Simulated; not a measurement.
System: In2Co3S2, space group R-3m, 7 atoms in the cell, a database entry, rescaled.

```yaml
crystal:
  lattice:
    - [5.43729, 0.00000, 0.00000]
    - [2.89018, 4.60555, 0.00000]
    - [2.89018, 1.59842, 4.31927]
  atoms:
    - { symbol: In, position: [0.00000, 0.00000, 0.00000] }
    - { symbol: Co, position: [0.50000, 0.00000, 0.00000] }
    - { symbol: Co, position: [0.00000, 0.50000, 0.00000] }
    - { symbol: Co, position: [0.00000, 0.00000, 0.50000] }
    - { symbol: S, position: [0.27900, 0.27900, 0.27900] }
    - { symbol: S, position: [0.72100, 0.72100, 0.72100] }
    - { symbol: In, position: [0.50000, 0.50000, 0.50000] }
```

Level of theory: DFT with r2SCAN, PAW plane waves, Ueff = 6.7 eV on Co d, spin-polarised, 4×4×4 k mesh, 500 eV cutoff.

How will the Co d shell be filled?

Counting eigenvalues over 0.6 as filled, Co has 8 filled d states (d⁸), 5 up and 3 down; the eigenvalues sum to 7.8. The small eigenvalues come from mixing with neighbours' orbitals.

The cell is at 23 GPa in this functional.

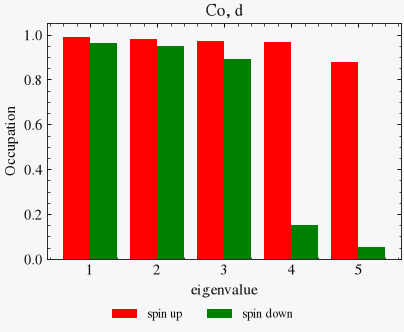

Eigenvalues of the local occupation matrix of the d shell (Löwdin-orthogonalised atomic projectors).

The run behind this (7 atoms in its input) needed 8.3 min (wall time) on one thread (processor not recorded). The program was a development build.
